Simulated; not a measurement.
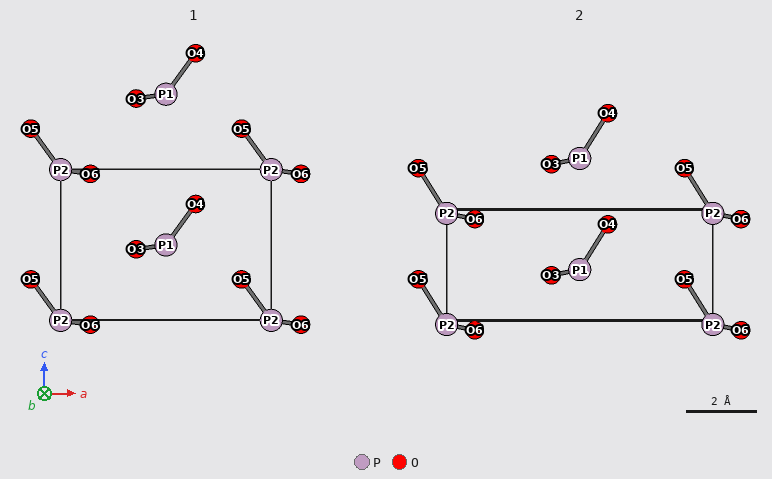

Two geometries of crystalline PO2 (a generated structure, set up in Aea2) (coarse preliminary run), drawn at one scale. One is the start of a relaxation, the other its converged end. A ball-and-stick model of the cell of the calculation, repeated 1 × 1 × 2 with one cell outlined, seen along the b axis.

Computed with an electronic-structure code, DFT r2SCAN, scalar-relativistic, plane waves, PAW. Settings: plane-wave cutoff 500 eV; k-point mesh 4 × 6 × 6; occupations gaussian; smearing width 0.1 eV; no spin polarisation; cell and atoms relaxed; force threshold 0.05 eV/Å; at most 60 steps.

> Which one is relaxed?

Structure 2 is the relaxed one. Case: S → P on all its sites, cell and atoms relaxed. After 11 accepted moves (13 points after the start) the energy has fallen by 273 meV per atom. The largest force component goes from 2 to 0.019 eV/Å. The pressure goes from 4.10 to 0.16 GPa. At 2 points the geometry stayed and the basis and grid were re-selected for the new cell (energy shift of 0.8 meV per atom at most each time). The largest moves relative to the cell, 0.44 Å, are those of O3, O4, O5 and O6. O5 goes along [1 −2 3]. By element the largest moves are O 0.44 Å, P 0.18 Å. The drawn cell changes as follows: a 6.025 → 7.614 Å (+26.4 %), b = c 4.317 → 3.182 Å (−26.3 %), α 87.3° → 88.6°; the volume changes by −31.3 %. Among the contacts that change: P1–O3 3.265 → 2.063 Å, P1–O3 (another image) 1.450 → 1.529 Å. The space group stays Aea2 (No. 41).

Time and hardware: the r2SCAN cell relaxation behind this (6 atoms in its input) took 3.9 min of wall time on one thread (processor not recorded). The program was a development build.
